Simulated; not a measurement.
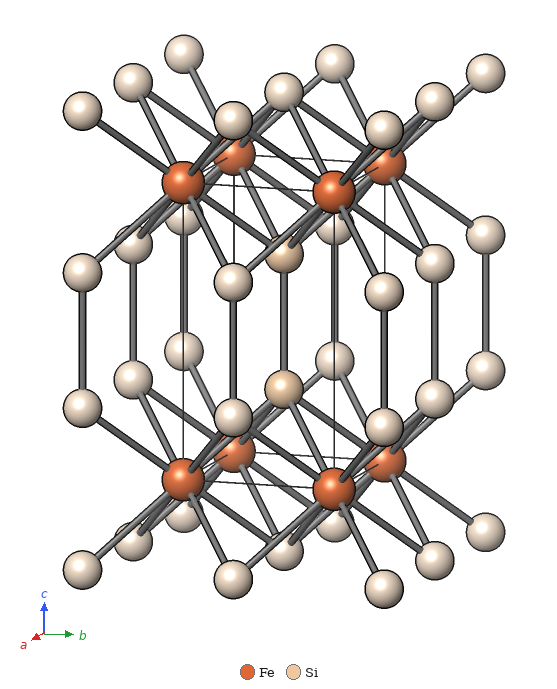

The crystal in a ball-and-stick representation, seen slightly off an axis. The conventional unit cell is drawn as a box. The first bonded neighbours in the surrounding cells are also shown, in fainter colours.

FeSi₂, space group P4/mmm (No. 123), a = 2.703 Å, b = 2.703 Å, c = 5.140 Å, α = 90.00°, β = 90.00°, γ = 90.00°. The model was built from a structure as deposited in the Crystallography Open Database. Earlier steps of the study, as a rule a relaxation of our own, may have changed the cell and positions, so they can lie some per cent off the listed ones. It went into a calculation with the program.

This one geometry was computed with an electronic-structure code (DFT, plane waves, PAW) at four levels of theory: r2SCAN, PBEsol, LDA and PBE with spin-orbit coupling.

**Which level gives the highest pressure at this volume, and what does that say about its equilibrium volume?**

Highest: PBE with spin-orbit coupling (0.0 GPa), which points to the largest equilibrium volume. Lowest, with the smallest volume: LDA (-9.2 GPa). Levels within 0.5 GPa of each other can't be told apart.

**How does the band gap change with the level of theory?**

All levels give a metal.

**Collect the results in a table.**

| level | cutoff (eV) | k-mesh of the run's cell | gap (eV) | pressure (GPa) | absolute moment (μB/atom) |
| --- | --- | --- | --- | --- | --- |
| r2SCAN | 500 | 12×12×8 | metal | -4.6 | 0.09 |
| PBEsol | 420 | 12×12×8 | metal | -5.1 | 0.02 |
| LDA | 420 | 12×12×8 | metal | -9.2 | 0.00 |
| PBE with spin-orbit coupling | 420 | 12×12×8 | metal | 0.0 | 0.03 |

Gaps are taken on the k-mesh or band path of each run.

Wall times with 3 atoms in the input: PBEsol single point, 5.3 s; LDA single point, 5.5 s; r2SCAN single point, 15 s; PBE single point with spin-orbit coupling, 44 s. They ran on 4 threads of Arm Neoverse V1. Launch command: `dft run input.yaml --threads 4 --pin off --max-ram 7168MiB --backend cpu --events-out ev --progress --plain --runs-dir out`. This isn't a like-for-like benchmark. The hosts were shared, and the program was a development build.
